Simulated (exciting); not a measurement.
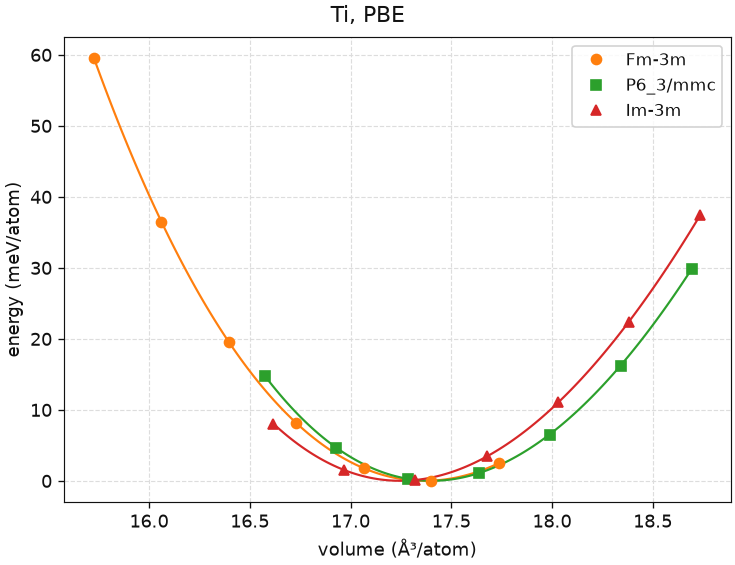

The figure shows the energy against volume, with one curve for each structure, for Ti. Each energy curve has its own zero, so the curves don't rank the structures.

How it was computed, with exciting sodium: all-electron LAPW DFT, no spin polarisation; energies at scaled volumes of the given cell, shape and fractions fixed, counted from the fit's minimum, third-order Birch-Murnaghan fit. Level: PBE.

- occupations: Fermi–Dirac
- smearing width: 0.05 eV
- potentials: all electron LAPW+lo, shipped species files

Settings that differ: Fm-3m: k mesh 11×11×11; P6_3/mmc: k mesh 10×10×6; Im-3m: k mesh 11×11×11.

Give the values behind the plot as a table.

Fm-3m:
```tsv
volume (Å³/atom)	energy (meV/atom)
15.73	59.49
16.06	36.47
16.40	19.52
16.73	8.18
17.07	1.75
17.40	0.02
17.73	2.47
```

P6_3/mmc:
```tsv
volume (Å³/atom)	energy (meV/atom)
16.58	14.70
16.93	4.65
17.28	0.28
17.64	1.10
17.99	6.52
18.34	16.22
18.69	29.85
```

Im-3m:
```tsv
volume (Å³/atom)	energy (meV/atom)
16.62	8.06
16.97	1.51
17.32	0.09
17.68	3.43
18.03	11.04
18.38	22.43
18.74	37.48
```

Cost: 21 of the runs behind this (PBE equation of state) took 20 s to 3 min of wall time each (median 26 s), on one thread of various Arm Neoverse and Intel Xeon processors. Launch command: `OMP_NUM_THREADS=1 exciting_smp`. The hosts were shared, so the times are rough.
